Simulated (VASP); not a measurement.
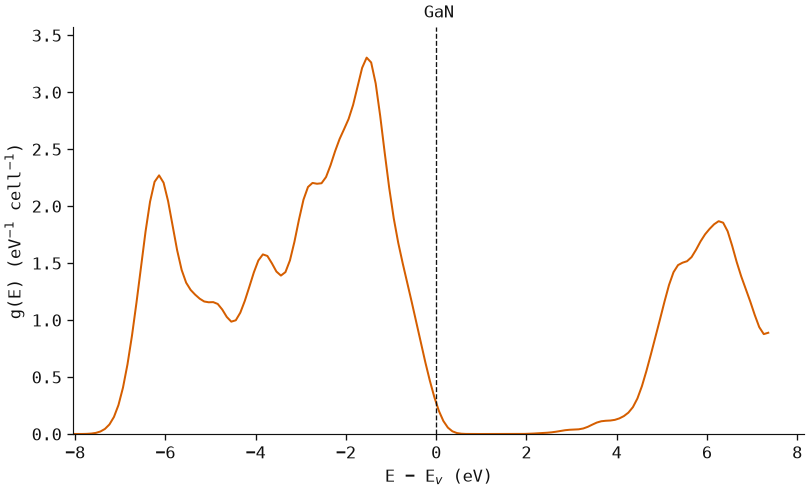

Density of states. Energies are counted from the top of the valence band. The DOS curve is built from the levels of the k mesh with Gaussians 0.55 eV wide, which also blur the band edges; ripples of that width can come from the mesh.

System: wurtzite GaN, space group P6_3mc, 4 atoms in the cell.

```
Ga N
1.0
     3.18023    0.00000    0.00000
    -1.59012    2.75416    0.00000
     0.00000    0.00000    5.18322
Ga N
2 2
Direct
  0.33333 0.66667 0.99924
  0.66667 0.33333 0.49924
  0.33333 0.66667 0.37576
  0.66667 0.33333 0.87576
```

Level of theory: r2SCAN, VASP PAW PBE potentials, release 64 (Ga_d, N), no spin polarisation, no spin-orbit coupling, 12×12×5 k mesh, 520 eV cutoff, Gaussian smearing of 0.03 eV; code VASP 6.6.1.

Is there a gap at the Fermi level, and how wide?

There is a gap; over the k points computed it is 2.35 eV (direct to within 0.02 eV).

Where is the tallest peak of the filled states in the window?

Within the window shown, the tallest peak of the filled states lies 1.5 eV under the valence-band top, at about 3.3 states per eV and cell.

The PAW data sets were made with another functional. LDA, GGA and most meta-GGA functionals understate gaps. The cell was relaxed beforehand with PBEsol.

Timing: the r2SCAN band structure behind this (4 atoms in its input) took 2.8 min of wall time on one MPI rank of Intel Xeon 6975P-C (Granite Rapids). Launch command: `mpirun -np 1 vasp_std > vasp.out`. The host was shared with other jobs, which can slow a run.
